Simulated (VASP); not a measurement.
**Electronic-structure run of PtTe2 (part 2 of 2)**

The same run, continued: PtTe2 (P-3m1, 3 atoms in the cell); Kohn-Sham DFT of a periodic cell, PBE with D3(BJ), VASP PAW PBE potentials, recommended, no spin polarisation (VASP 6.6.1); cutoff 250 eV, 9×9×6 k-mesh, Gaussian smearing of 0.02 eV. The structure derives from an entry of the Crystallography Open Database.

Geometry of the input (Å; fractional positions):
```
4.0497  0.0000  -0.0000
-2.0249  3.5072  -0.0000
-0.0000  0.0000  5.0870
Te 0.3333  0.6667  0.2667
Te 0.6667  0.3333  0.7333
Pt 0.0000  0.0000  0.0000
```

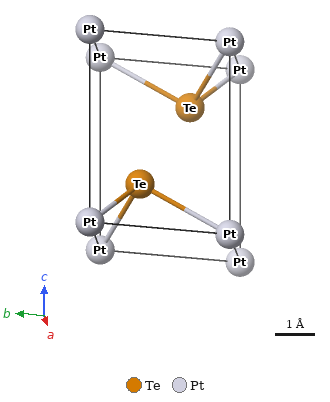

*The structure as given in the input (ball-and-stick view of the cell of the calculation, seen at an oblique angle).*

## Parts of OUTCAR, continued
```
 Following reciprocal coordinates:
            Coordinates               Weight
  0.000000  0.000000  0.000000      1.000000
  0.111111 -0.000000  0.000000      6.000000
  0.222222  0.000000  0.000000      6.000000
  0.333333  0.000000  0.000000      6.000000
  0.444444  0.000000  0.000000      6.000000
  0.111111  0.111111  0.000000      6.000000
  0.222222  0.111111  0.000000     12.000000
  0.333333  0.111111  0.000000     12.000000
  0.444444  0.111111  0.000000      6.000000
  0.222222  0.222222  0.000000      6.000000
  0.333333  0.222222  0.000000     12.000000
  0.333333  0.333333  0.000000      2.000000
  0.000000  0.000000  0.166667      2.000000
  0.111111 -0.000000  0.166667      6.000000
  0.000000  0.111111  0.166667      6.000000
  0.222222  0.000000  0.166667      6.000000
  0.000000  0.222222  0.166667      6.000000
  0.333333  0.000000  0.166667      6.000000
  0.000000  0.333333  0.166667      6.000000
  0.444444  0.000000  0.166667      6.000000
  0.000000  0.444444  0.166667      6.000000
  0.111111  0.111111  0.166667     12.000000
  0.222222  0.111111  0.166667     12.000000
 -0.111111  0.333333  0.166667     12.000000
 [... further k-points ...]
   k-points           NKPTS =     62   k-points in BZ     NKDIM =     62   number of bands    NBANDS=     15
   number of dos      NEDOS =    301   number of ions     NIONS =      3
   total plane-waves  NPLWV =  16128
   dimension x,y,z NGX =    24 NGY =   24 NGZ =   28
   dimension x,y,z NGXF=    48 NGYF=   48 NGZF=   56
   ions per type =               2   1
   NGX,Y,Z   is equivalent  to a cutoff of   9.85,  9.85,  9.15 a.u.
   NGXF,Y,Z  is equivalent  to a cutoff of  19.70, 19.70, 18.30 a.u.
 SYSTEM =  Te2Pt
   PREC   = accura    normal or accurate (medium, high low for compatibility)
   ISTART =      0    job   : 0-new  1-cont  2-samecut
   ICHARG =      2    charge: 1-file 2-atom 10-const
   ISPIN  =      1    spin polarized calculation?
   LNONCOLLINEAR =      F non collinear calculations
   LSORBIT =      F    spin-orbit coupling
   LASPH  =      T    aspherical Exc in radial PAW
   ENCUT  =  250.0 eV  18.37 Ry    4.29 a.u.   5.22  5.22  6.56*2*pi/ulx,y,z
   NELM   =     80;   NELMIN=  2; NELMDL= -5     # of ELM steps
   EDIFF  = 0.1E-06   stopping-criterion for ELM
   LREAL  =      F    real-space projection
   EDIFFG = 0.1E-05   stopping-criterion for IOM
   NSW    =      0    number of steps for IOM
   IBRION =     -1    ionic relax: 0-MD 1-quasi-New 2-CG
   NFREE  =      0    steps in history (QN), initial steepest desc. (CG)
   ISIF   =      2    stress and relaxation
   ISYM   =      2    0-nonsym 1-usesym 2-fastsym
   POTIM  = 0.5000    time-step for ionic-motion
   TEBEG  =    0.0;   TEEND  =   0.0 temperature during run
   PSTRESS=    0.0 pullay stress
   NELECT =      22.0000    total number of electrons
   NUPDOWN=      -1.0000    fix difference up-down
   EMIN   =  10.00;   EMAX   =-10.00  energy-range for DOS
   EFERMI =   0.00;   METHOD = LEGACY
   ISMEAR =     0;   SIGMA  =   0.02  broadening in eV -4-tet -1-fermi 0-gaus
   EFERMI_NEDOS =   21; number of points for ismear=-14 and -15
   IALGO  =     38    algorithm
   IMIX   =      4    mixing-type and parameters
     AMIX     =   0.40;   BMIX     =  1.00
     AMIX_MAG =   1.60;   BMIX_MAG =  1.00
  volume/ion in A,a.u.               =      24.08       162.52
  Fermi-wavevector in a.u.,A,eV,Ry     =   1.101375  2.081298 16.504247  1.213028
  Thomas-Fermi vector in A             =   2.237802
   LORBIT       =      0    0 simple, 1 ext, 2 COOP (PROOUT), +10 PAW based schemes
   GGA     = PE    functional components
   LHFCALC =     F    Hartree Fock is set to
   AEXX    =    0.0000 exact exchange contribution
   IVDW    =    12    specifies the selected vdW correction
   LEPSILON=     F    determine dielectric tensor
   LRPA    =     F    only Hartree local field effects (RPA)
 non-spin polarized calculation
 Gauss-broadening in eV      SIGMA  =   0.02
  energy-cutoff  :      250.00
  volume of cell :       72.25
 maximum number of plane-waves:       665
 NGX is ok and might be reduce to    24
   NGX = 11   NGY = 11   NGZ = 13

 number of electron      22.0000004 magnetization

 Free energy of the ion-electron system (eV)
  ---------------------------------------------------
  ext. energy  EPLUGINS =         0.00000000
  ---------------------------------------------------
  free energy    TOTEN  =       -13.52452423 eV

  energy without entropy =      -13.52435056  energy(sigma->0) =      -13.52443739

 E-fermi :   8.9055     XC(G=0): -10.6330     alpha+bet :-13.3905

 val. band max:        8.8965029999   @ k =   0.4444   0.1111   0.0000
 cond. band min:       8.9238784389   @ k =   0.1111   0.1111   0.5000
 fundamental gap:      0.0273754389
 Fermi energy:         8.9054650298

 k-point     1 :       0.0000    0.0000    0.0000
  band No.  band energies     occupation
      1      -5.2229      2.00000
      2      -1.5898      2.00000
      3       2.1287      2.00000
      4       3.2225      2.00000
      5       3.2225      2.00000
      6       5.1956      2.00000
      7       5.1956      2.00000
      8       6.2463      2.00000
      9       8.3997      2.00000
     10       8.3997      2.00000
     11       9.6754      0.00000
     12       9.6754      0.00000
     13      10.5080      0.00000
     14      11.4800      0.00000
     15      13.1010      0.00000

 k-point     2 :       0.1111   -0.0000    0.0000
  band No.  band energies     occupation
      1      -5.0906      2.00000
      2      -1.6788      2.00000
      3       2.2837      2.00000
      4       3.2942      2.00000
      5       3.3448      2.00000
      6       5.0778      2.00000
      7       5.1333      2.00000
      8       6.0724      2.00000
      9       7.5298      2.00000
     10       7.9395      2.00000
     11       9.0054      0.00000
     12      10.0896      0.00000
     13      10.8769      0.00000
     14      12.2587      0.00000
     15      13.6025      0.00000

 k-point     3 :       0.2222    0.0000    0.0000
  band No.  band energies     occupation
      1      -4.7088      2.00000
      2      -1.9180      2.00000
      3       2.7197      2.00000
      4       3.4899      2.00000
      5       3.6254      2.00000
      6       4.5188      2.00000
      7       5.0059      2.00000
      8       5.6004      2.00000
      9       6.7193      2.00000
     10       7.1567      2.00000
     11       8.0189      2.00000
     12      10.6636      0.00000
     13      10.7313      0.00000
     14      12.8141      0.00000
     15      14.0026      0.00000

 k-point     4 :       0.3333    0.0000    0.0000
  band No.  band energies     occupation
      1      -4.1326      2.00000
      2      -2.2678      2.00000
      3       3.0112      2.00000
      4       3.4956      2.00000
      5       3.7342      2.00000
      6       4.3876      2.00000
      7       4.9613      2.00000
      8       5.4200      2.00000
      9       6.3494      2.00000
     10       6.3800      2.00000
     11       6.9870      2.00000
     12       9.7937      0.00000
     13      11.2499      0.00000
     14      12.7705      0.00000
     15      14.4512      0.00000

 k-point     5 :       0.4444    0.0000    0.0000
  band No.  band energies     occupation
      1      -3.4956      2.00000
      2      -2.7118      2.00000
      3       2.3473      2.00000
      4       3.8889      2.00000
      5       4.0540      2.00000
      6       4.9400      2.00000
      7       5.1698      2.00000
      8       5.4726      2.00000
      9       5.7048      2.00000
     10       5.8930      2.00000
     11       6.1487      2.00000
     12       9.0865      0.00000
     13      11.5337      0.00000
     14      12.8491      0.00000
     15      14.3671      0.00000

 [... the levels of 18 k-points are left out ...]

 k-point    24 :      -0.1111    0.3333    0.1667
  band No.  band energies     occupation
      1      -4.2482      2.00000
      2      -2.2564      2.00000
      3       2.6295      2.00000
      4       3.4843      2.00000
      5       3.6738      2.00000
      6       4.3727      2.00000
      7       4.9714      2.00000
      8       5.5118      2.00000
      9       6.5205      2.00000
     10       6.9558      2.00000
     11       8.6186      2.00000
     12       9.2352      0.00000
     13      10.1900      0.00000
     14      12.6864      0.00000
     15      14.2366      0.00000

 [... further k-points ...]

------------------------ aborting loop because EDIFF is reached ----------------------------------------

 Edisp (eV)   -1.70231

 E8    (eV) :    -0.7813

  FORCE on cell =-STRESS in cart. coord.  units (eV):
  Direction    XX          YY          ZZ          XY          YZ          ZX
  --------------------------------------------------------------------------------------
  -------------------------------------------------------------------------------------
  Total      -0.00092    -0.00092    -0.00226    -0.00000     0.00000     0.00000
  in kB      -0.02047    -0.02047    -0.05008    -0.00000     0.00000     0.00000
  external pressure =       -0.03 kB  Pullay stress =        0.00 kB

 VOLUME and BASIS-vectors are now :
 -----------------------------------------------------------------------------
  energy-cutoff  :      250.00
  volume of cell :       72.25
      direct lattice vectors                 reciprocal lattice vectors
     4.049717930  0.000000000  0.000000000     0.246930778  0.142565551  0.000000000
    -2.024858965  3.507158606  0.000000000     0.000000000  0.285131103  0.000000000
     0.000000000  0.000000000  5.086989065     0.000000000  0.000000000  0.196579939

 POSITION                                       TOTAL-FORCE (eV/Angst)
 -----------------------------------------------------------------------------------
     -0.00000      2.33811      1.35664        -0.000000      0.000000      0.001437
      2.02486      1.16905      3.73035         0.000000     -0.000000     -0.001437
      0.00000      0.00000      0.00000         0.000000      0.000000      0.000000
 -----------------------------------------------------------------------------------
    total drift:                                0.000000     -0.000000      0.000000

  FREE ENERGIE OF THE ION-ELECTRON SYSTEM (eV)
  ---------------------------------------------------
  free  energy   TOTEN  =       -15.2268294280 eV

  energy  without entropy=      -15.2266557597  energy(sigma->0) =      -15.22674259
```

## CONTCAR
```
Te2Pt
   1.00000000000000
     4.0497179296999999    0.0000000000000000    0.0000000000000000
    -2.0248589647999999    3.5071586061000000    0.0000000000000000
     0.0000000000000000    0.0000000000000000    5.0869890649000000
  Te              Pt
     2     1
Direct
     0.3333333300000021    0.6666666699999979    0.2666884062668089
     0.6666666699999979    0.3333333300000021    0.7333115937331911
     0.0000000000000000    0.0000000000000000    0.0000000000000000

  0.00000000E+00  0.00000000E+00  0.00000000E+00
  0.00000000E+00  0.00000000E+00  0.00000000E+00
  0.00000000E+00  0.00000000E+00  0.00000000E+00
```

The PBE+D3(BJ) band structure behind this (3 atoms in its input) took 60 s of wall time on one MPI rank of AMD EPYC 7R13 (Zen 3). Launch command: `mpirun -np 1 vasp_std > vasp.out`. The host was shared with other jobs.
